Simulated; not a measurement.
# CoSbS (Paracostibite): structure and electronic properties

The task, for CoSbS (Paracostibite): find the equilibrium cell and compute bands, density of states and charges.

Method: DFT PBE, scalar-relativistic, plane waves, PAW.

### 1 Starting point

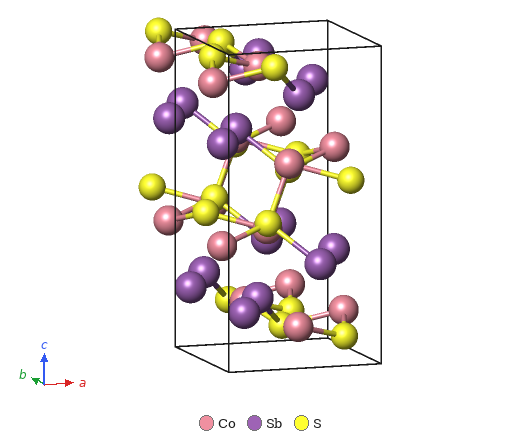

The starting structure, seen slightly off an axis (cobalt pink, antimony purple, sulfur yellow). 1×2×1 cells are drawn.

Structure file:

```cif
data_structure
_symmetry_space_group_name_H-M 'P 1'
_symmetry_Int_Tables_number 1
_cell_length_a 5.8420
_cell_length_b 5.9510
_cell_length_c 11.6660
_cell_angle_alpha 90.000
_cell_angle_beta 90.000
_cell_angle_gamma 90.000
_cell_volume 405.58
loop_
_atom_site_label
_atom_site_type_symbol
_atom_site_fract_x
_atom_site_fract_y
_atom_site_fract_z
_atom_site_occupancy
Co1 Co 0.01360 0.16570 0.38410 1
Co2 Co 0.48640 0.83430 0.88410 1
Co3 Co 0.51360 0.33430 0.61590 1
Co4 Co 0.98640 0.66570 0.11590 1
Co5 Co 0.98640 0.83430 0.61590 1
Co6 Co 0.51360 0.16570 0.11590 1
Co7 Co 0.48640 0.66570 0.38410 1
Co8 Co 0.01360 0.33430 0.88410 1
Sb1 Sb 0.11800 0.05000 0.18000 1
Sb2 Sb 0.38200 0.95000 0.68000 1
Sb3 Sb 0.61800 0.45000 0.82000 1
Sb4 Sb 0.88200 0.55000 0.32000 1
Sb5 Sb 0.88200 0.95000 0.82000 1
Sb6 Sb 0.61800 0.05000 0.32000 1
Sb7 Sb 0.38200 0.55000 0.18000 1
Sb8 Sb 0.11800 0.45000 0.68000 1
S1 S 0.86670 0.30950 0.06590 1
S2 S 0.63330 0.69050 0.56590 1
S3 S 0.36670 0.19050 0.93410 1
S4 S 0.13330 0.80950 0.43410 1
S5 S 0.13330 0.69050 0.93410 1
S6 S 0.36670 0.30950 0.43410 1
S7 S 0.63330 0.80950 0.06590 1
S8 S 0.86670 0.19050 0.56590 1
```

Source of the structure: the Crystallography Open Database.

### 2 Quick check of gap, pressure and forces

input.yaml reads:

```yaml
crystal:
  lattice:
    - [5.842, 0.0, 0.0]
    - [0.0, 5.951, 0.0]
    - [0.0, 0.0, 11.666]
  atoms:
    - { symbol: Co, position: [0.0136, 0.1657, 0.3841] }
    - { symbol: Co, position: [0.4864, 0.8343, 0.8841] }
    - { symbol: Co, position: [0.5136, 0.3343, 0.6159] }
    - { symbol: Co, position: [0.9864, 0.6657, 0.1159] }
    - { symbol: Co, position: [0.9864, 0.8343, 0.6159] }
    - { symbol: Co, position: [0.5136, 0.1657, 0.1159] }
    - { symbol: Co, position: [0.4864, 0.6657, 0.3841] }
    - { symbol: Co, position: [0.0136, 0.3343, 0.8841] }
    - { symbol: Sb, position: [0.118, 0.05, 0.18] }
    - { symbol: Sb, position: [0.382, 0.95, 0.68] }
    - { symbol: Sb, position: [0.618, 0.45, 0.82] }
    - { symbol: Sb, position: [0.882, 0.55, 0.32] }
    - { symbol: Sb, position: [0.882, 0.95, 0.82] }
    - { symbol: Sb, position: [0.618, 0.05, 0.32] }
    - { symbol: Sb, position: [0.382, 0.55, 0.18] }
    - { symbol: Sb, position: [0.118, 0.45, 0.68] }
    - { symbol: S, position: [0.8667, 0.3095, 0.0659] }
    - { symbol: S, position: [0.6333, 0.6905, 0.5659] }
    - { symbol: S, position: [0.3667, 0.1905, 0.9341] }
    - { symbol: S, position: [0.1333, 0.8095, 0.4341] }
    - { symbol: S, position: [0.1333, 0.6905, 0.9341] }
    - { symbol: S, position: [0.3667, 0.3095, 0.4341] }
    - { symbol: S, position: [0.6333, 0.8095, 0.0659] }
    - { symbol: S, position: [0.8667, 0.1905, 0.5659] }
basis:
  ecutwfc: 420
kpoints:
  mp_grid: { grid: [4, 4, 2] }
hamiltonian:
  xc: pbe
scf:
  occupations: { method: gaussian, width: 0.1 }
output:
  forces: true
  stress: true
  eigenvalues: true
```

Run with:

```
> dft run input.yaml --threads 8 --pin off --max-ram 22528MiB --backend cpu --events-out ev --progress --plain --runs-dir out
```

Log, shortened:

```text
Warning: RAYON_NUM_THREADS=8 ignored (pool sized by the plan → 8); use --threads N
[...]
Pseudopotentials: kind: paw
Pseudopotential: Co, paw, valence charge 17, recommended cutoff 420 eV (normal), Co.paw
Pseudopotential: Sb, paw, valence charge 15, recommended cutoff 420 eV (normal), Sb.paw
Pseudopotential: S, paw, valence charge 6, recommended cutoff 420 eV (normal), S.paw
Functional definition: PBE
[...]
Crystal: 24 atoms, lattice volume = 405.577 Å³
Basis set: ecut = 420 eV, 7875 PW (Γ), exchange–correlation on 80×80×160 points (8 copies of the dense FFT grid, shifted against one another)
Bands: 183, of which v1, the nominal top of the filled ones, is band 152 counted from 1 (151 counted from 0)
Symmetry: 8 space group operations
Space group: Pbca (ITA 61), of the structure as read, at distance tolerance 7.4e-5 Å
k-points: 18 of 32
[...]
SCF iter   1: F=—  HF=-100110.309614 eV  |F-HF|=—  |Δ(HF+E_count)|=         —  Δρ=3.40e-3  dr2=1.98e-2  ethr=1.77e-3  ⟨swp⟩=6.1  Hψ=12362  notcnv=0  defer=56
[...]
SCF iter   8: F=-100110.310031 eV  HF=-100110.310031 eV  |F-HF|=3.80e-9  |Δ(HF+E_count)|=   3.52e-9  Δρ=1.07e-6  dr2=3.12e-9  ethr=3.29e-11  ⟨swp⟩=4.0  Hψ=9781  notcnv=0
[...]
SCF converged after 8 iterations
Free energy (F): -100110.310031 eV
[...]
E sigma→0 (E₀):  -100110.310002 eV
Entropy (-TS):   -0.000058 eV (-0.002 meV/atom)
Fermi energy:    13.183005 eV
[...]
--- Forces (eV/Å), atoms counted from 1 ---
  atom   1  Co     0.07244590    -0.05277544     0.16357647
  atom   2  Co    -0.07244590     0.05277544     0.16357647
  atom   3  Co     0.07244590     0.05277544    -0.16357647
  atom   4  Co    -0.07244590    -0.05277544    -0.16357647
  atom   5  Co    -0.07244590     0.05277544    -0.16357647
  atom   6  Co     0.07244590    -0.05277544    -0.16357647
  atom   7  Co    -0.07244590    -0.05277544     0.16357647
  atom   8  Co     0.07244590     0.05277544     0.16357647
[...]
--- Stress (GPa, compression-positive) ---
        0.719281       0.000000      -0.000000
        0.000000       1.196821      -0.000000
       -0.000000      -0.000000       0.840516
  P = ⅓ Tr σ = 0.9189 GPa (9.189 kbar)
--- Band table (eV; the first three rows and the last of 18) ---
[...]
```

It took 10 s on 8 threads of Intel Xeon Platinum 8375C at 2.90GHz (Ice Lake), shared host; peak memory 3.4 GiB.

Read-out: pressure 0.9 GPa, largest force 0.34 eV/Å, gap on this mesh 0.43 eV. The gap decides the next run's mesh: 6×6×4 points and a smearing of 0.02 eV.

### 3 Relaxing cell and atoms

input.yaml, as its differences from that of step 2:

```diff
@@ -33,3 +33,3 @@
 kpoints:
-  mp_grid: { grid: [4, 4, 2] }
+  mp_grid: { grid: [6, 6, 4] }
 hamiltonian:
@@ -37,3 +37,3 @@
 scf:
-  occupations: { method: gaussian, width: 0.1 }
+  occupations: { method: gaussian, width: 0.02 }
 output:
@@ -42 +42,10 @@
   eigenvalues: true
+  write_density: true
+  write_potential: true
+  elf: true
+  volumetric_format: npy
+relax:
+  adjacent_minimum: "off"
+  f_tol: 0.005
+  max_steps: 80
+  cell: { stress_tol: 0.05 }
```

Run with:

```
> dft run input.yaml --threads 8 --pin off --max-ram 22528MiB --backend cpu --events-out ev --progress --plain --runs-dir out
```

Log:

```text
Warning: RAYON_NUM_THREADS=8 ignored (pool sized by the plan → 8); use --threads N
Engine: dft, x86_64-unknown-linux-gnu
[... 5 set-up lines as earlier in the session ...]
  parameter kappa = 0.804
  parameter beta = 0.06672455060314922
  exchange = pbe_x(kappa = kappa, mu = beta*pi^2/3)
  correlation = pbe_c(beta = beta)
Crystal: 24 atoms, lattice volume = 405.577 Å³
Basis set: ecut = 420 eV, 7875 PW (Γ), exchange–correlation on 80×80×160 points (8 copies of the dense FFT grid, shifted against one another)
Bands: 183, of which v1, the nominal top of the filled ones, is band 152 counted from 1 (151 counted from 0)
[... 2 set-up lines as earlier in the session ...]
k-points: 48 of 144
Non-local potential: Co, projectors of the file, l = 0: 3, l = 1: 2, l = 2: 3, l = 3: 1
Non-local potential: Sb, projectors of the file, l = 0: 2, l = 1: 2, l = 2: 2, l = 3: 2
Non-local potential: S, projectors of the file, l = 0: 2, l = 1: 2, l = 2: 2
PAW form: soft (Blöchl's): semilocal exchange-correlation on the pseudo side does not see the compensation charge
PAW one-centre angular grid: Co, 590 points (default); XC on 64 Gauss nodes
PAW one-centre angular grid: Sb, 590 points (default); XC on 64 Gauss nodes
PAW one-centre angular grid: S, 110 points (default); XC on 64 Gauss nodes
Initial density: superposition of atomic densities (neutral atoms: chi_scale 0, normalization atom), corrected by the library's trained network
Initial wavefunctions: pseudopotential atomic-orbital guess
Functional: x = pbe(κ = 0.804, μ = 0.2195149727645171), c = pbe(β = 0.06672455060314922)
SCF iter   1: F=—  HF=-100110.305235 eV  |F-HF|=—  |Δ(HF+E_count)|=         —  Δρ=3.46e-3  dr2=2.13e-2  ethr=1.77e-3  ⟨swp⟩=6.0  Hψ=32655  notcnv=0  defer=218
preconditioner: auto → Resta (q_TF=auto, 2.600 Å⁻¹)  ε∞=10.5  [insulator: Δε(μ)=0.441 eV  Ē_g=7.566 eV  σ=0.020 eV  W_gap=1.00  n_scr=116 (ndim 8)  ℏωp=23.3 eV  f_vac=0.000  D(μ)=0.00/eV (n_scr^D=0)  ε∞_Penn≈10.5]
SCF iter   2: F=—  HF=-100110.302424 eV  |F-HF|=—  |Δ(HF+E_count)|=   2.81e-3  Δρ=1.97e-3  dr2=8.92e-3  ethr=7.02e-6  ⟨swp⟩=2.0  Hψ=14269  notcnv=0  defer=1153
SCF iter   3: F=—  HF=-100110.303440 eV  |F-HF|=—  |Δ(HF+E_count)|=   1.02e-3  Δρ=5.17e-4  dr2=6.41e-4  ethr=2.93e-6  ⟨swp⟩=2.0  Hψ=11348  notcnv=0  defer=1153
SCF iter   4: F=—  HF=-100110.303413 eV  |F-HF|=—  |Δ(HF+E_count)|=   2.79e-5  Δρ=1.26e-4  dr2=6.26e-5  ethr=2.11e-7  ⟨swp⟩=2.0  Hψ=9655  notcnv=0  defer=1153
SCF iter   5: F=—  HF=-100110.303291 eV  |F-HF|=—  |Δ(HF+E_count)|=   1.21e-4  Δρ=3.18e-5  dr2=4.45e-6  ethr=2.06e-8  ⟨swp⟩=2.0  Hψ=11269  notcnv=0  defer=1153
SCF iter   6: F=—  HF=-100110.303292 eV  |F-HF|=—  |Δ(HF+E_count)|=   8.92e-7  Δρ=1.33e-5  dr2=4.82e-7  ethr=1.46e-9  ⟨swp⟩=2.5  Hψ=12504  notcnv=0  defer=1153
SCF iter   7: F=-100110.303292 eV  HF=-100110.303292 eV  |F-HF|=3.72e-8  |Δ(HF+E_count)|=   9.07e-8  Δρ=5.29e-6  dr2=7.71e-8  ethr=3.29e-11  ⟨swp⟩=14.4  Hψ=65027  notcnv=0
SCF 1 converged in 7 iterations: F = -100110.303292 eV  dr2 = 7.71e-8
relax step   1: F+E_penalty+E_count = -100110.30329195 eV  Δ(F+E_penalty+E_count) = +0.000e0 eV  max|allowed force component| = 2.681e-1 eV/Å  Δτ_max = 0.0000 Å  P = +0.925 GPa  Ω = 405.577 Å³  (7 SCF iters, dr2 threshold 1.00e-7 eV, accepted)
[... 13 lines left out ...]
relax step   2: F+E_penalty+E_count = -100110.35782370 eV  Δ(F+E_penalty+E_count) = -5.453e-2 eV  max|allowed force component| = 8.815e-2 eV/Å  Δτ_max = 0.0282 Å  P = -0.562 GPa  Ω = 410.108 Å³  energy of the carried Pulay correction = -1.818e-3 eV  (6 SCF iters, dr2 threshold 2.40e-6 eV, accepted)
[... 12 lines left out ...]
relax step   3: F+E_penalty+E_count = -100110.36669834 eV  Δ(F+E_penalty+E_count) = -8.875e-3 eV  max|allowed force component| = 3.571e-2 eV/Å  Δτ_max = 0.0104 Å  P = -0.143 GPa  Ω = 408.519 Å³  energy of the carried Pulay correction = -1.182e-3 eV  (6 SCF iters, dr2 threshold 2.28e-6 eV, accepted)
[... 12 lines left out ...]
relax step   4: F+E_penalty+E_count = -100110.36872713 eV  Δ(F+E_penalty+E_count) = -2.029e-3 eV  max|allowed force component| = 2.213e-2 eV/Å  Δτ_max = 0.0058 Å  P = +0.019 GPa  Ω = 408.074 Å³  energy of the carried Pulay correction = -1.004e-3 eV  (6 SCF iters, dr2 threshold 3.53e-7 eV, accepted)
[... 11 lines left out ...]
relax step   5: F+E_penalty+E_count = -100110.36916603 eV  Δ(F+E_penalty+E_count) = -4.389e-4 eV  max|allowed force component| = 2.990e-3 eV/Å  Δτ_max = 0.0026 Å  P = +0.002 GPa  Ω = 408.103 Å³  energy of the carried Pulay correction = -1.016e-3 eV  (6 SCF iters, dr2 threshold 3.06e-8 eV, accepted)
[... 10 lines left out ...]
relax step   6: F+E_penalty+E_count = -100110.37017009 eV  Δ(F+E_penalty+E_count) = -1.004e-3 eV  max|allowed force component| = 2.986e-3 eV/Å  Δτ_max = 0.0000 Å  P = +0.002 GPa  Ω = 408.103 Å³  stress off target by 8.16e-3 GPa  SCF on the basis re-selected at this cell (its energy is not comparable with the rows above)  (6 SCF iters)
basis re-selected at this cell: Δ(F+E_penalty+E_count) = -1.004e-3 eV, ΔP = +0.001 GPa vs the last step (what re-selecting the basis moved, of the pressure what is left beyond the Pulay correction that the steps carried, after the strain that the cell walked since its last selection, with what the two solves' SCF thresholds leave and, on support functions, any second-order correction that the steps lacked; it is no measure of the basis error at this ecutwfc). This SCF's stress stands 8.16e-3 GPa from its target on what of the cell is left free (relax.cell.stress_tol is 5.00e-2 GPa) and its largest allowed force component is 2.99e-3 eV/Å (relax.f_tol is 5.00e-3 eV/Å): within both
SCF converged after 6 iterations
Free energy (F): -100110.370170 eV
Harris-Foulkes:  -100110.370170 eV  (|F-HF|=4.37e-11)
Internal energy: -100110.370170 eV  (E = F + TS)
E sigma→0 (E₀):  -100110.370170 eV
Fermi energy:    13.063884 eV
--- Per-component energies (eV) ---
  E_band       = -3407.358544
  E_kinetic    = 6168.377594
  E_local      = -42520.908446  (includes V_loc(G=0)·N_el)
  E_nonlocal   = 6780.506950
  E_hartree    = 18613.812278
  E_xc         = -3166.011517
  E_vxc        = -3125.770838  (∫ρ·V_xc dr)
  E_paw        = -53545.572071  (= ΣΔE_a)
  E_vpaw       = -7937.187856  (= ΣTr[D̂ρ^β])
  E_aug_tail   = 0.000590  (compensation charges beyond the density's cutoff)
  E_ewald      = -32440.575548
  E_smearing   = -0.000000  (= −TS)
  E_closure    = -0.000000  (closes the sum)
  Σ components = -100110.370170   (vs F -100110.370170, Δ=0.00e0)
--- Forces (eV/Å), atoms counted from 1 ---
  atom   1  Co     0.00170969    -0.00006412     0.00053246
  atom   2  Co    -0.00170969     0.00006412     0.00053246
  atom   3  Co     0.00170969     0.00006412    -0.00053246
  atom   4  Co    -0.00170969    -0.00006412    -0.00053246
  atom   5  Co    -0.00170969     0.00006412    -0.00053246
  atom   6  Co     0.00170969    -0.00006412    -0.00053246
  atom   7  Co    -0.00170969    -0.00006412     0.00053246
  atom   8  Co     0.00170969     0.00006412     0.00053246
  atom   9  Sb    -0.00111033    -0.00039502     0.00298563
  atom  10  Sb     0.00111033     0.00039502     0.00298563
  atom  11  Sb    -0.00111033     0.00039502    -0.00298563
  atom  12  Sb     0.00111033    -0.00039502    -0.00298563
  atom  13  Sb     0.00111033     0.00039502    -0.00298563
  atom  14  Sb    -0.00111033    -0.00039502    -0.00298563
  atom  15  Sb     0.00111033    -0.00039502     0.00298563
  atom  16  Sb    -0.00111033     0.00039502     0.00298563
  atom  17  S     -0.00113594    -0.00047553     0.00117765
  atom  18  S      0.00113594     0.00047553     0.00117765
  atom  19  S     -0.00113594     0.00047553    -0.00117765
  atom  20  S      0.00113594    -0.00047553    -0.00117765
  atom  21  S      0.00113594     0.00047553    -0.00117765
  atom  22  S     -0.00113594    -0.00047553    -0.00117765
  atom  23  S      0.00113594    -0.00047553     0.00117765
  atom  24  S     -0.00113594     0.00047553     0.00117765
  max |Σ_I F_I| component: 2.26e-17 eV/Å
--- Stress (GPa, compression-positive) ---
        0.006377      -0.000000       0.000000
       -0.000000       0.008164       0.000000
        0.000000       0.000000      -0.007265
  P = ⅓ Tr σ = 0.0024 GPa (0.024 kbar)
--- Band table (eV; the first three rows and the last of 48) ---
  k-point 0: bands = ["-81.7509", "-81.7509", "-81.7509", "-81.7508", "-81.7507", "-81.7507", "-81.7507", "-81.7507", "-45.1363", "-45.1362", "-45.1361", "-45.1361", "-45.1351", "-45.1351", "-45.1348", "-45.1348", "-45.0632", "-45.0631", "-45.0629", "-45.0629", "-45.0628", "-45.0628", "-45.0628", "-45.0627", "-44.9716", "-44.9716", "-44.9714", "-44.9714", "-44.9698", "-44.9698", "-44.9697", "-44.9697", "-16.1770", "-16.1768", "-16.1600", "-16.1596", "-16.1571", "-16.1570", "-16.1446", "-16.1441", "-16.1247", "-16.1246", "-16.1201", "-16.1201", "-16.1125", "-16.1120", "-16.1105", "-16.1105", "-16.0973", "-16.0966", "-16.0965", "-16.0964", "-16.0927", "-16.0919", "-16.0803", "-16.0796", "-16.0077", "-16.0073", "-16.0067", "-16.0065", "-15.9978", "-15.9978", "-15.9931", "-15.9931", "-15.9902", "-15.9901", "-15.9887", "-15.9886", "-15.9856", "-15.9854", "-15.9723", "-15.9722", "-2.1288", "-1.7817", "-0.9239", "-0.4947", "-0.4221", "-0.3783", "-0.3547", "-0.3047", "1.9801", "2.5575", "3.2749", "3.5200", "3.8173", "4.1014", "4.1242", "4.6830", "6.6306", "6.7483", "7.0703", "7.2934", "7.3854", "7.4416", "7.4770", "7.5523", "7.6926", "7.8968", "7.9501", "8.0254", "8.0395", "8.1404", "8.4038", "8.6745", "8.7799", "8.9250", "9.0912", "9.2288", "9.3443", "9.4977", "9.5473", "9.5657", "9.6079", "9.6549", "9.7943", "9.8137", "9.8447", "9.8467", "10.1337", "10.1887", "10.3520", "10.8147", "11.0853", "11.0854", "11.1896", "11.2787", "11.3104", "11.3967", "11.5166", "11.5749", "11.5812", "11.6258", "11.6263", "11.6473", "11.6541", "11.6989", "11.7168", "11.7194", "11.7235", "11.7404", "11.8453", "11.8526", "11.8723", "11.9181", "12.0651", "12.0856", "12.0923", "12.2537", "12.3250", "12.5026", "12.7097", "12.8281", "13.2559", "13.4075", "13.4812", "13.6344", "13.8781", "13.9096", "14.0716", "14.3627", "14.4090", "14.4843", "14.7195", "15.1085", "15.1551", "15.3153", "15.7175", "15.9183", "16.0365", "16.3042", "16.6296", "16.6829", "16.9312", "17.0905", "17.4471", "17.6006", "18.3971", "18.5342", "18.6328", "18.9032", "19.4778", "19.4791", "19.6528"]
[... 3 lines left out ...]
--- Relaxed structure (5 steps of the walk, 5 accepted, 1 SCFs on fresh bases) ---
  F+E_penalty+E_count = -100110.37017009 eV   max|allowed force component| = 2.986e-3 eV/Å   (the final SCF, on the basis selected at the relaxed cell)
  cell:  # Å, volume = 408.1027 Å³
    - [5.839853045205854, 1.2160017508845659e-33, -9.879457189554762e-34]
    - [1.2386899040592352e-33, 5.974854050631357, 6.386994817805431e-34]
    - [-1.5175626093450307e-33, 1.252069930171705e-33, 11.696078673300514]
  atoms:
    - { symbol: Co, position: [0.015365143629707397, 0.16676020751823836, 0.385138671817372] }
    - { symbol: Co, position: [0.4846348563702927, 0.8332397924817618, 0.885138671817372] }
    - { symbol: Co, position: [0.5153651436297073, 0.3332397924817616, 0.6148613281826281] }
    - { symbol: Co, position: [0.9846348563702927, 0.6667602075182383, 0.11486132818262806] }
    - { symbol: Co, position: [0.9846348563702927, 0.8332397924817618, 0.6148613281826281] }
    - { symbol: Co, position: [0.5153651436297073, 0.16676020751823836, 0.11486132818262806] }
    - { symbol: Co, position: [0.4846348563702927, 0.6667602075182383, 0.385138671817372] }
    - { symbol: Co, position: [0.015365143629707397, 0.3332397924817616, 0.885138671817372] }
    - { symbol: Sb, position: [0.11956885575039206, 0.050097031487836535, 0.18024757982919368] }
    - { symbol: Sb, position: [0.3804311442496079, 0.9499029685121637, 0.6802475798291939] }
    - { symbol: Sb, position: [0.6195688557503921, 0.44990296851216355, 0.8197524201708063] }
    - { symbol: Sb, position: [0.8804311442496079, 0.5500970314878366, 0.31975242017080635] }
    - { symbol: Sb, position: [0.8804311442496079, 0.9499029685121637, 0.8197524201708063] }
    - { symbol: Sb, position: [0.6195688557503921, 0.050097031487836535, 0.31975242017080635] }
    - { symbol: Sb, position: [0.3804311442496079, 0.5500970314878366, 0.18024757982919368] }
    - { symbol: Sb, position: [0.11956885575039206, 0.44990296851216355, 0.6802475798291939] }
    - { symbol: S, position: [0.8662141801499386, 0.31468479814800715, 0.06478401783097992] }
    - { symbol: S, position: [0.6337858198500613, 0.685315201851993, 0.5647840178309799] }
    - { symbol: S, position: [0.3662141801499386, 0.1853152018519929, 0.9352159821690204] }
    - { symbol: S, position: [0.1337858198500615, 0.814684798148007, 0.4352159821690201] }
    - { symbol: S, position: [0.1337858198500615, 0.685315201851993, 0.9352159821690204] }
    - { symbol: S, position: [0.3662141801499386, 0.31468479814800715, 0.4352159821690201] }
    - { symbol: S, position: [0.6337858198500613, 0.814684798148007, 0.06478401783097992] }
    - { symbol: S, position: [0.8662141801499386, 0.1853152018519929, 0.5647840178309799] }
```

Run time: 3 min. Hardware: 8 threads of Intel Xeon Platinum 8375C at 2.90GHz (Ice Lake), shared host; peak memory 4.7 GiB.

Relaxation path:

```csv
step,E - E(step 1) (eV/cell),largest force component (eV/Å),pressure (GPa),volume (Å³)
1,0.0000,0.2681,0.92,405.58
2,-0.0545,0.0882,-0.56,410.11
3,-0.0634,0.0357,-0.14,408.52
4,-0.0654,0.0221,0.02,408.07
5,-0.0659,0.0030,0.00,408.10
6,-0.0669,0.0030,0.00,408.10
```

Step 1 is the start. Step 6 repeats the geometry before it on a plane-wave basis chosen anew for that cell, so its energy need not be comparable with the rows above.

|  | before | after | change |
| --- | --- | --- | --- |
| a (Å) | 5.842 | 5.840 | 0.0 % |
| b (Å) | 5.951 | 5.975 | +0.4 % |
| c (Å) | 11.666 | 11.696 | +0.3 % |
| volume (Å³/atom) | 16.90 | 17.00 | +0.6 % |
| shortest distance (Å) | 2.293 | 2.277 | -0.7 % |
| space group (0.01 Å) | Pbca | Pbca | same |

Forces and stress were held to the start's 8 operations: a distortion of lower symmetry was not tested.

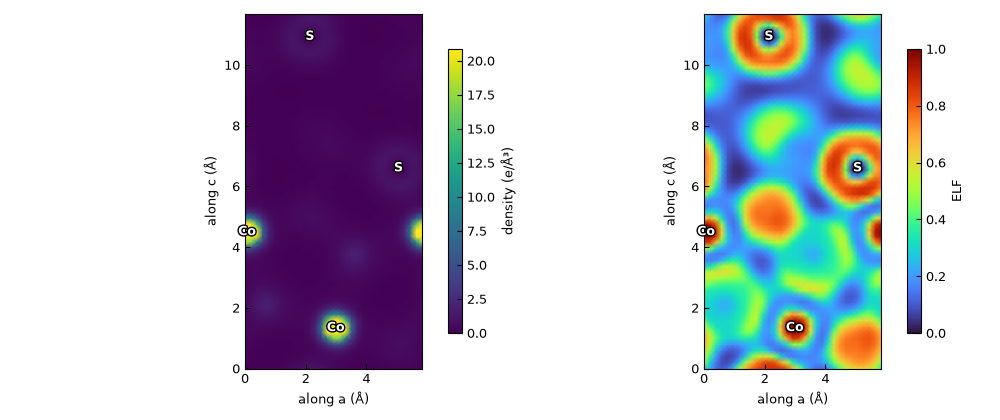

Density (left) and ELF (right) in a lattice plane of the grid's cell (edges 5.84 and 11.70 Å, at 0.167 of the third edge), which holds Co and S. Only atoms in the plane are labelled; the density scale stops at 20.87 e/Å³. Both are smooth fields of the valence electrons: close to the nuclei they are not physical.

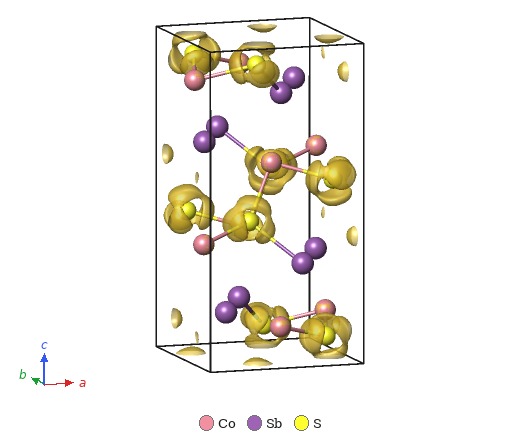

Surface of ELF = 0.82, drawn in one cell.

Maxima of ELF outside the ion cores: 0.90 on the S–Co line, 0.8 Å from S; 0.88 on the S–Sb line, 0.8 Å from S; 0.60 on the Sb–Co line, 1.3 Å from Sb.

[end of part 1 of 2]
